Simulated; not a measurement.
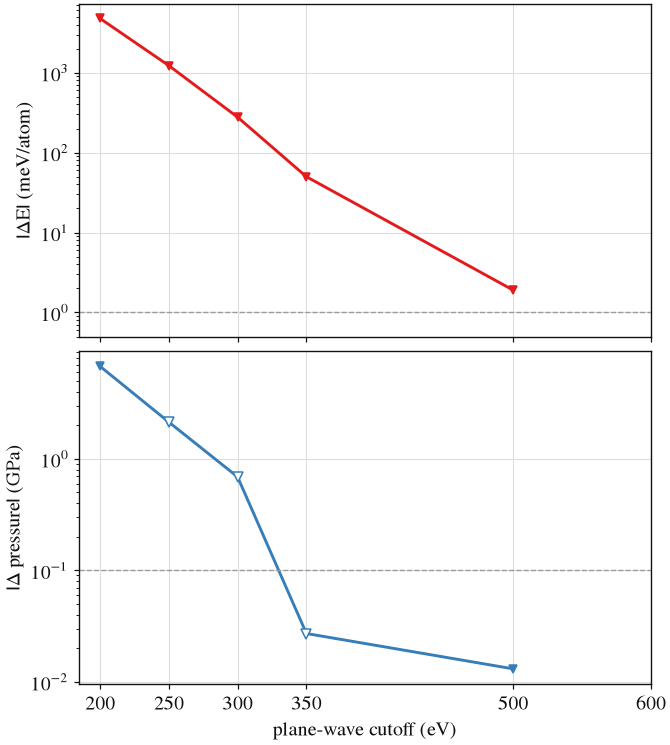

Scan of the plane-wave cutoff (density cutoff scaled with it).
The run: BaTiO₃ (P1, 5 atoms in the cell), by DFT r2SCAN, scalar-relativistic, plane waves, PAW; 6×6×6 k-mesh, Gaussian smearing of 0.02 eV.
ΔE is the free energy less its value at the largest setting, 600 eV.
Dashed lines or grey bands mark the tolerance: 1 meV/atom and 0.1 GPa.
On logarithmic panels, open markers lie below the reference value and filled ones above.
The pressure holds the program's Pulay correction for the finite basis; without it, low cutoffs would be much further off.
The atoms sit off their equilibrium sites.

Q: From which setting is the free energy converged to 1 meV/atom?

A: The free energy at the last setting but one, 500 eV, is still more than 1 meV/atom from the largest setting's value, so the scan doesn't show it converged. It is off by 4800 meV/atom at 200 eV, 280 meV/atom at 300 eV and 1.9 meV/atom at 500 eV (always above it). The smaller bases give higher energies, which fall towards the limit as the basis grows.

Q: How does the pressure behave (tolerance 0.1 GPa)?

A: The pressure is within 0.1 GPa of the largest setting's value from 350 eV on. It is off by 6.8 GPa at 200 eV, 2.1 GPa at 250 eV and 0.69 GPa at 300 eV.

Cost: 6 timed runs behind this (r2SCAN single point; inputs of 5 atoms) took 15 to 76 s of wall time each (median 31 s), on one thread of Intel Xeon Platinum 8259CL (Skylake/Cascade Lake). Launch command: `dft run input.yaml --threads 1 --pin off --max-ram 2560MiB --backend cpu --events-out ev --progress --plain --runs-dir out`. The hosts were shared, so the times are rough. The program was a development build.
